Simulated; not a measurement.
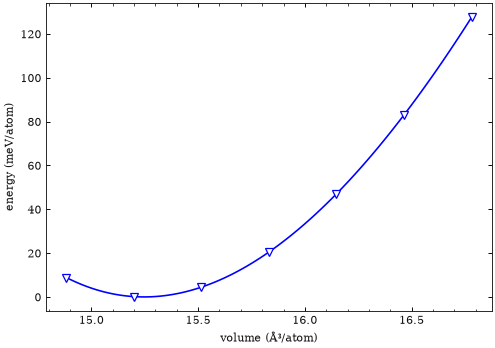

The picture above shows the energy against volume for MoW, space group Cmmm (No. 65).

Structure:
```xyz
2
Lattice="1.5793 -2.2343 0.0000 1.5793 2.2343 0.0000 0.0000 0.0000 4.4866" Properties=species:S:1:pos:R:3 pbc="T T T"
W     1.5793    0.0000    2.2433
Mo    0.0000    0.0000    0.0000
```

Computed with an electronic-structure code: plane-wave DFT, no spin polarisation; energies at scaled volumes of the given cell, shape and fractions fixed, counted from the fit's minimum, third-order Birch-Murnaghan fit. Level: LDA.

```tsv
setting	value
k mesh	10×10×6
occupations	Fermi–Dirac
smearing width	0.05 eV
potentials	built-in PAW
wave cutoff	420 eV
density cutoff	1680 eV
```

This calculation gives: equilibrium volume 15.25 Å³/atom and bulk modulus 312 GPa.

Now the level changes from LDA to PBEsol. What happens?

The equilibrium volume rises from 15.25 to 15.52 Å³/atom (+1.8 %) and the bulk modulus falls from 312 to 301 GPa (−3.5 %).

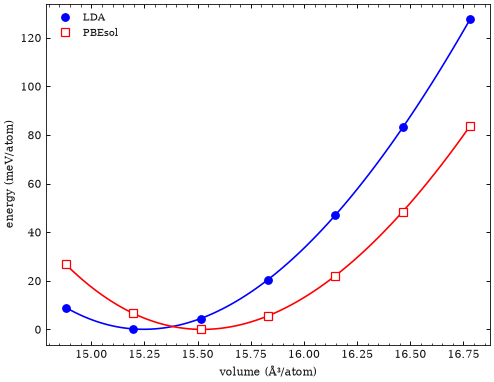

The two results together.

For both, limits of the calculation: the atomic fractions, and in a volume scan the shape, are frozen while scaling, which makes layered, chain and framework solids too stiff.

V0 and the bulk modulus come from third-order Birch–Murnaghan fits.

Wall time of the runs with 2 atoms in the input: PBEsol single point (7 runs), 2.6 to 4.9 s each; LDA single point (7 runs), 3 to 4.7 s each; PBEsol equation of state, 23 s; LDA equation of state, 28 s. They ran on one thread of Intel Xeon at 2.3 GHz. Each time covers all that its run computed. The hosts were shared with other jobs. The program was a development build.
